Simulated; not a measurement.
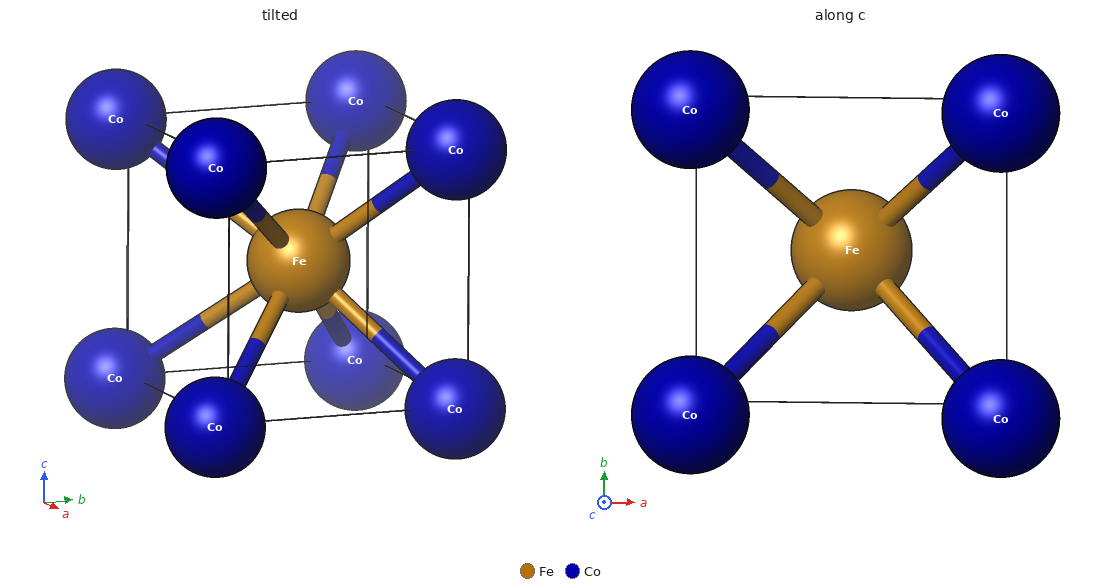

An orthographic ball-and-stick view of the structure, slightly off an axis and along the c axis. The outline marks the unit cell. Cell: a = 2.86 Å, b = 2.81 Å, c = 2.86 Å, α = 90.44°, β = 89.31°, γ = 90.68°.

It derives from a structure as deposited in the Crystallography Open Database. The cell was then strained or its atoms displaced on purpose. It was run through an electronic-structure code as a DFT input.

**In words:**

Chemical formula FeCo. There is no symmetry operation other than the lattice translations (P1). It is a distorted form of a primitive cubic structure, space group Pm-3m (No. 221) within 0.45 Å: caesium chloride (CsCl, B2) type. Atoms per cell: 2 (1 Fe, 1 Co).

Level of theory and settings: DFT r2SCAN, scalar-relativistic, plane waves, PAW, a plane-wave cutoff of 500 eV, 12×12×12 k-mesh, Gaussian smearing of 0.05 eV, collinear spins.

**Which atoms carry magnetic moments in this run, and how do they order?**

The state reached is ferromagnetic. Sizes: Fe 3.1 μB and Co 2.0 μB; net moment 4.8 μB in the run's cell of 2 atoms.

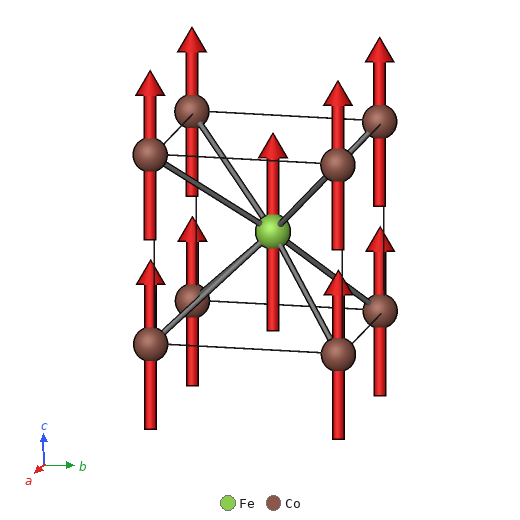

Site moments above 0.25 μB as arrows, small induced ones on non-metal atoms left out (red along the largest or up, blue against, purple across). The run's cell of 2 atoms is drawn, so axes and origin can differ from the first picture.

**Does it come out as a metal, or with a gap?**

A metal: bands cross the Fermi level.

**Is this the optimised geometry for these settings?**

No. The largest force is 1.21 eV/Å, on Co and Fe. The pressure is 0.5 GPa. The stress isn't hydrostatic: its largest component is 2.6 GPa in size.

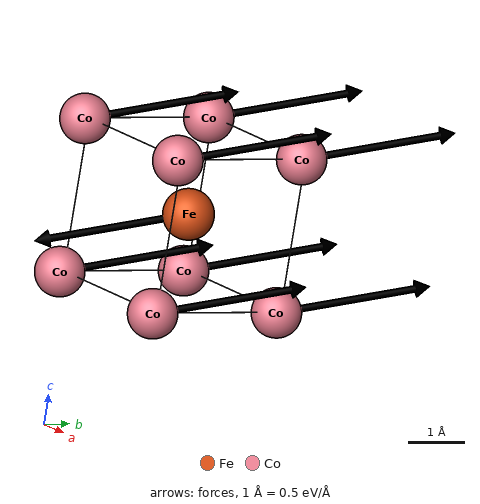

The forces as arrows. The run's cell of 2 atoms is drawn, so axes and origin can differ from the first picture.

Timing: the r2SCAN single point behind this (2 atoms in its input) took 98 s of wall time on 4 threads of Arm Neoverse V2, with a peak memory of 1.4 GiB. Command: `dft run input.yaml --threads 4 --pin off --max-ram 7168MiB --backend cpu --events-out ev --progress --plain --runs-dir out`. The host was shared, and the program was a development build.
